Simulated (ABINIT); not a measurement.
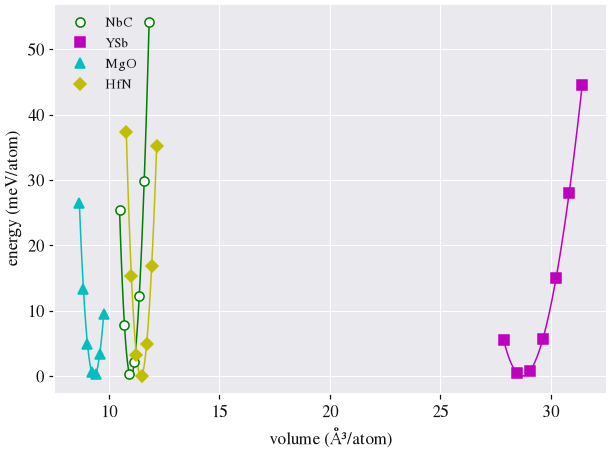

Plotted: energy against volume, with one curve for each compound, for HfN, MgO, NbC and YSb (all in space group Fm-3m (No. 225)).

Computed with ABINIT 10.8.3: plane-wave DFT, no spin polarisation; energies at scaled volumes of the given cell, shape and fractions fixed, counted from the fit's minimum, third-order Birch-Murnaghan fit. Level: PBE with D3(BJ).

```json
{"setting": "occupations", "value": "Fermi–Dirac"}
{"setting": "smearing width", "value": "0.05 eV"}
{"setting": "potentials", "value": "JTH PAW PBE v2.0"}
```

Settings that differ: NbC: wave cutoff 517 eV, k mesh 10×10×10; YSb: wave cutoff 435 eV, k mesh 8×8×8; MgO: wave cutoff 626 eV, k mesh 11×11×11; HfN: wave cutoff 707 eV, k mesh 10×10×10.

Order the curves by fitted equilibrium volume, smallest first.

MgO 9.333, NbC 10.999, HfN 11.455, YSb 28.727 Å³/atom.

Order the curves by fitted bulk modulus, smallest first.

YSb 65.3, MgO 158.4, HfN 281.5, NbC 316.2 GPa.

Keep in mind: pressures at fixed basis lie under the slope of the energies.

The computed values:

NbC:
```csv
volume (Å³/atom),energy (meV/atom)
10.49,25.46
10.71,7.82
10.93,0.35
11.16,2.20
11.38,12.31
11.60,29.87
11.83,54.18
```

YSb:
```csv
volume (Å³/atom),energy (meV/atom)
27.87,5.50
28.46,0.49
29.05,0.77
29.65,5.69
30.24,14.93
30.83,27.98
31.43,44.52
```

MgO:
```csv
volume (Å³/atom),energy (meV/atom)
8.6681,26.52
8.8525,13.36
9.0370,4.91
9.2214,0.66
9.4058,0.28
9.5902,3.36
9.7747,9.56
```

HfN:
```csv
volume (Å³/atom),energy (meV/atom)
10.79,37.36
11.02,15.36
11.25,3.27
11.48,0.04
11.71,4.85
11.94,16.83
12.17,35.27
```

Cost: 4 timed runs behind this (PBE+D3(BJ) equation of state; inputs of 2 atoms) took 80 s to 2.6 min of wall time each, on one thread of Arm Neoverse V1. Launch command: `abinit run.abi > log 2>&1`. The hosts were shared with other jobs.
